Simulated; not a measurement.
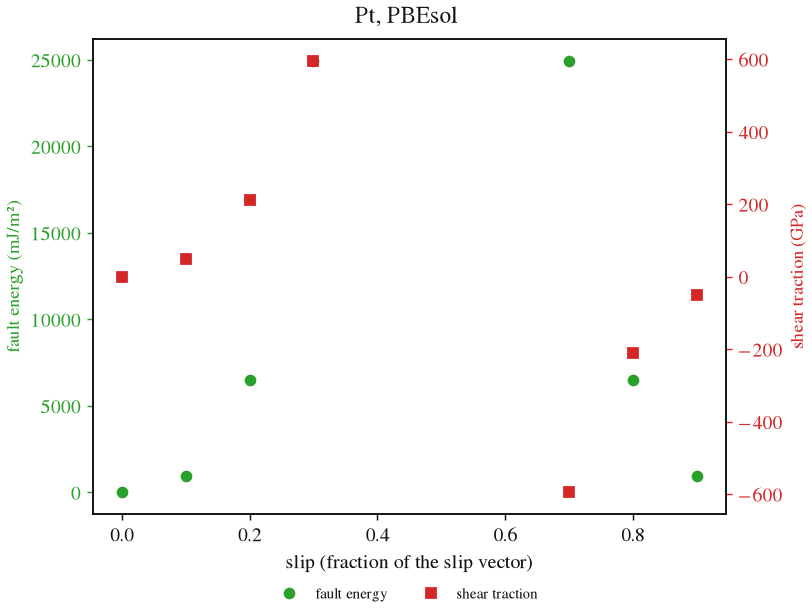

Plotted: fault energy and shear traction against slip for Pt, space group Fm-3m (No. 225).

The given structure:
```xyz
8
Lattice="3.9158 0.0000 0.0000 0.0000 1.9579 -1.9579 0.0000 7.8316 7.8316" Properties=species:S:1:pos:R:3 pbc="T T T"
Pt    0.0000    7.3421    7.3421
Pt    1.9579    1.4684   -0.4895
Pt    0.0000    1.4684    1.4684
Pt    1.9579    3.4263    1.4684
Pt    0.0000    3.4263    3.4263
Pt    1.9579    5.3842    3.4263
Pt    0.0000    5.3842    5.3842
Pt    1.9579    7.3421    5.3842
```

Method: rigid slide of a crystal across a plane by tilting cell vector c, one fault a cell, unrelaxed, by plane-wave density functional theory with PAW datasets, free energies less that of the undisturbed cell; scalar-relativistic. Level: PBEsol, no spin polarisation.

```json
{"setting": "wave cutoff", "value": "420 eV"}
{"setting": "k mesh", "value": "12×17×5"}
{"setting": "occupations", "value": "Gaussian"}
{"setting": "smearing width", "value": "0.15 eV"}
{"setting": "k shift", "value": "(0, 0, 0) (mesh steps)"}
{"setting": "start", "value": "as given"}
{"setting": "height of the cut", "value": "0 (fraction of cell vector c)"}
{"setting": "slip vector", "value": "(1, -1) (multiples of cell vectors a and b)"}
```

The points at slip 0.7, 0.8 and 0.9 follow from computed ones by symmetry.

> How high is the barrier to slip, and is there a metastable fault?

The highest fault energy among the points, a lower bound to the barrier to rigid slip along this vector, is 24900 mJ/m² at slip 0.3; no local minimum, hence no metastable fault, shows among the points.

> Read off the course of the shear traction.

It goes from 0 GPa at slip 0.0 to −49 GPa at 0.9, not monotonically, with a high of 595 GPa at 0.3 and a low of −595 GPa at 0.7.

Keep in mind: atoms far too close at some points of the scan; reference crystal is not relaxed.

The computed values:

```
slip (fraction of the slip vector)  fault energy (mJ/m²)  shear traction (GPa)
                               0.0                   0.0                     0
                               0.1                 944.9                    49
                               0.2                6506.3                   212
                               0.3               24931.4                   595
                               0.7               24931.4                  -595
                               0.8                6506.3                  -212
                               0.9                 944.9                   -49
```

Timing: 4 of the runs behind this (PBEsol single point; inputs of 8 atoms) needed 41 s to 1.8 min of wall time each, on 2 threads of Intel Xeon Platinum 8375C (Ice Lake). Launch command: `dft run input.yaml --threads 2 --pin off --max-ram 5120MiB --backend cpu --events-out ev --progress --plain --runs-dir out`. The hosts were shared, and the program was a development build.
